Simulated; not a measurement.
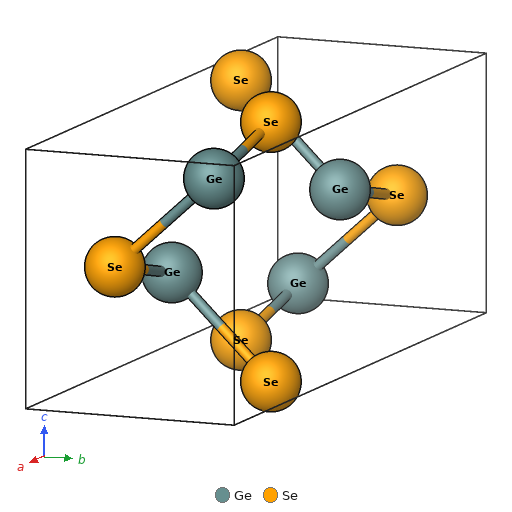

System: interstitial (added Cu) in GeSe. The picture shows the cell.

Starting cell:
```yaml
crystal:
  lattice:
    - [11.19410, 0.00000, 0.00000]
    - [0.00000, 3.87970, 0.00000]
    - [0.00000, 0.00000, 4.53420]
  atoms:
    - { symbol: Ge, position: [0.12670, 0.25000, 0.12070] }
    - { symbol: Ge, position: [0.87330, 0.75000, 0.87930] }
    - { symbol: Ge, position: [0.37330, 0.75000, 0.62070] }
    - { symbol: Ge, position: [0.62670, 0.25000, 0.37930] }
    - { symbol: Se, position: [0.85260, 0.25000, 0.49930] }
    - { symbol: Se, position: [0.14740, 0.75000, 0.50070] }
    - { symbol: Se, position: [0.64740, 0.75000, 0.99930] }
    - { symbol: Se, position: [0.35260, 0.25000, 0.00070] }
```

Method: charge states of a point defect in a periodic supercell, each relaxed, energies over the elements' standard states with the Fermi level at the host's valence band top, point-charge and potential alignment terms added, no band filling term, levels over that top; plane waves with PAW datasets; energies extrapolated to zero smearing. Level: PBE, allowed.

- host atoms in supercell: 32
- wave cutoff: 420 eV
- k mesh: 2×2×2
- occupations: Gaussian
- smearing width: 0.01 eV
- k shift: (0.5, 0.5, 0.5) (mesh steps)
- start displacement: 0.06 Å
- defect kind: interstitial
- removed element: none
- added element: Cu
- defect place: (0.0625, 0.25, 0.65) (fraction of the host cell vector)
- host gap: 0.88 eV
- static dielectric xx yy zz: (18.07, 27.64, 21.18)

What does the calculation give for the formation energy of each charge state against the Fermi level?

The stable charge changes at 0.84 eV (+1/0) above the valence band top. Of the charges run, the lowest is +1 at the valence band top, +1 at mid-gap and 0 at the conduction band bottom, 0.88 eV higher. With the Fermi level at mid-gap the formation energy is 0.7 eV against the elements' standard states.

| charge | formation energy with the Fermi level at the valence band top (eV) |
| --- | --- |
| +1 | 0.26 |
| 0 | 1.10 |

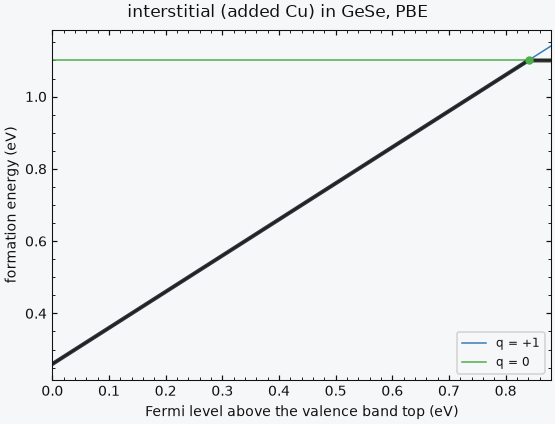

The thick line follows the lowest charge state; the axis spans the host's computed gap.

Note: a crossing between the sampled k points may be missed; bands overlap; charged cell in a neutralising background; coarse k mesh; potential alignment in doubt; random start near the defect, other minima possible; small supercell; starting moments lost.

Wall times: PBE single point (32 atoms), 18 s on 4 threads of Arm Neoverse V1; PBE relaxation (2 runs, 33 atoms), 6.1 to 6.2 min each on 4 threads of Intel Xeon 6975P-C (Granite Rapids). Launch command: `dft run input.yaml --threads 4 --pin off --max-ram 10240MiB --backend cpu --events-out ev --progress --plain --runs-dir out`. Each time covers all that its run computed. The machines were shared with other jobs. The program was a development build.
